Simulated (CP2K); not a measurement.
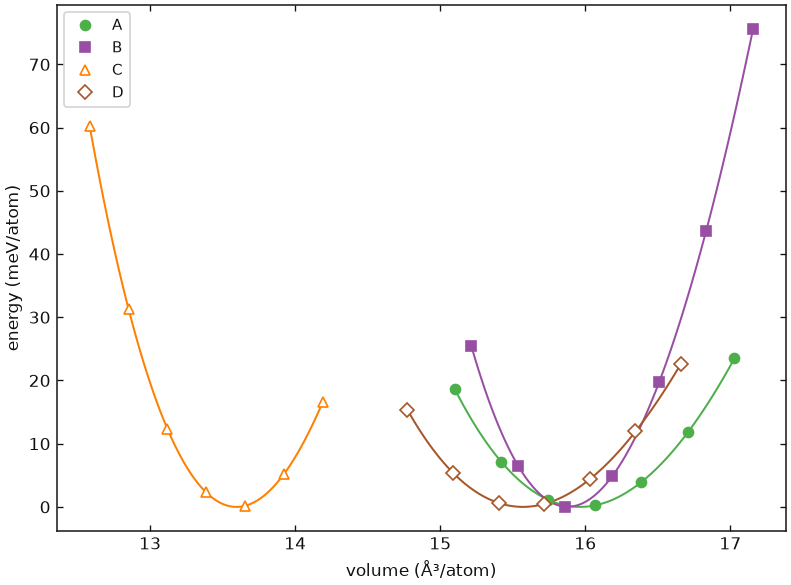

The figure shows the energy against volume, with one curve for each compound, for AlRu, TaRu, TiAl and ZnAg (all in space group Pm-3m (No. 221)). The labels are replaced by letters.

How it was computed, with CP2K 2026.2: DFT in Gaussian orbitals with a plane-wave density, no spin polarisation; energies at scaled volumes of the given cell, shape and fractions fixed, counted from the fit's minimum, third-order Birch-Murnaghan fit. Level: r2SCAN.

occupations Fermi–Dirac; potentials GTH SCAN with UZH TZVP basis; density cutoff 9184 eV.

**Which letter stands for which compound?**

A: TiAl; B: TaRu; C: AlRu; D: ZnAg.

Time and hardware: 4 timed runs behind this (r2SCAN equation of state; inputs of 2 atoms) needed 9.1 to 25 min of wall time each, on one thread of Arm Neoverse V2. The hosts were shared with other jobs, which can slow a run.
